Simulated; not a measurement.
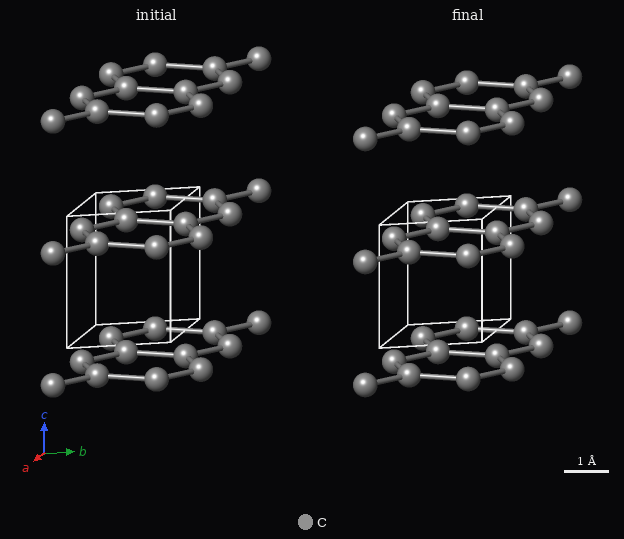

The structure of crystalline C (set up in P6/mmm) before (left) and after (right) a relaxation, at one scale.

A ball-and-stick model of the cell of the calculation, repeated 3 × 2 × 2 with one cell outlined, seen slightly off an axis.

Case: relaxed at 22 GPa.

These are results of DFT PBEsol, scalar-relativistic, plane waves, PAW, not measurements.

Input
```yaml
crystal:
  lattice:
    - [2.4375717438, 0.0, 0.0]
    - [-1.2187858719, 2.1109990537, 0.0]
    - [0.0, 0.0, 3.0900555472]
  atoms:
    - { symbol: C, position: [0.3333333333, 0.6666666667, 0.0] }
    - { symbol: C, position: [0.6666666667, 0.3333333333, 0.0] }
basis:
  ecutwfc: 420
kpoints:
  mp_grid: { grid: [18, 18, 12] }
hamiltonian:
  xc: pbesol
scf:
  occupations: { method: fermi_dirac, width: 0.15 }
output:
  forces: true
  stress: true
  eigenvalues: true
relax:
  adjacent_minimum: "off"
  f_tol: 0.001
  max_steps: 60
  cell: { stress_tol: 0.02, p_target: 22.0 }
```

Launched with:
```bash
dft run input.yaml --threads 1 --pin off --max-ram 3072MiB --backend cpu --events-out ev --progress --plain --runs-dir out
```

Q: Describe what moved and what it gained.

A: Over 6 accepted moves (9 points after the start) the energy rises by 64.1 meV per atom. With the target pressure of 22 GPa, the enthalpy E + pV changes by −23.8 meV per atom. All forces vanish by symmetry, so only the cell relaxes. Pressure: 11.00 GPa at the start and 22.00 GPa at the end. The SCF was repeated 3 times at an unchanged geometry on a basis and grid sized afresh for the cell, which shifted the energy by 1.6 meV per atom at most. The atoms keep their places relative to the cell (all moves are under 0.005 Å). The drawn cell changes as follows: a = b 2.438 → 2.421 Å (−0.7 %), c 3.090 → 2.880 Å (−6.8 %); the volume changes by −8.1 %. Near-neighbour distances that change, for instance: C1–C2 1.407 → 1.398 Å. The space group stays P6/mmm (No. 191). The run took 27 s on 1 thread of Intel(R) Xeon(R) Platinum 8259CL CPU @ 2.50GHz (Skylake/Cascade Lake), on a shared host, peak memory 0.39 GiB.
